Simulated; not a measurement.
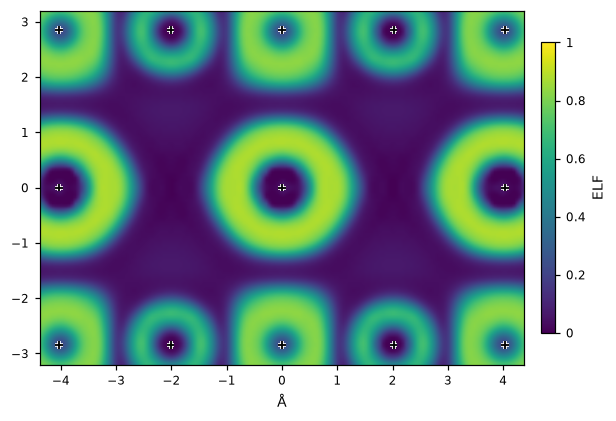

The electron localisation function on a plane through atoms (crosses mark nuclei in the plane).

Method: DFT, PAW plane waves, r2SCAN.

Candidates:
A. BaTiO$_{3}$, a = 8.07 Å, b = 4.03 Å, c = 4.03 Å, α = 90.00°, β = 90.00°, γ = 90.00°. Space group Pm-3m; computed pressure about −5 GPa in this cell; computed without spin polarisation.
B. CuO, a = 5.16 Å, b = 5.16 Å, c = 5.16 Å, α = 33.56°, β = 33.56°, γ = 33.56°. Space group Fm-3m; built by placing these elements on a known structure type; computed pressure about −3 GPa in this cell; not the lowest SCF solution found, which lies 24 meV/atom lower; the program warned that a starting moment wasn't kept; spin-polarised, but the moments vanished.

### Which candidate gave the map?

Candidate A: BaTiO$_{3}$ on the (011) plane of the calculation cell, which holds Ba, Ti and O. Ti–O (2.02 Å): the ELF peaks at about 0.80 in the valence shell of O, 0.6 Å from its nucleus, and is about 0.20 at the midpoint (no shared electron pair shows on this line). Ba–O (2.85 Å): the ELF is about 0.10 at the midpoint; a largely ionic contact.

Of two timed runs behind this (inputs of 4 to 10 atoms), the shorter needed 1.7 min of wall time and the longer 1.9 min, on one thread (processor not recorded). The program was a development build.
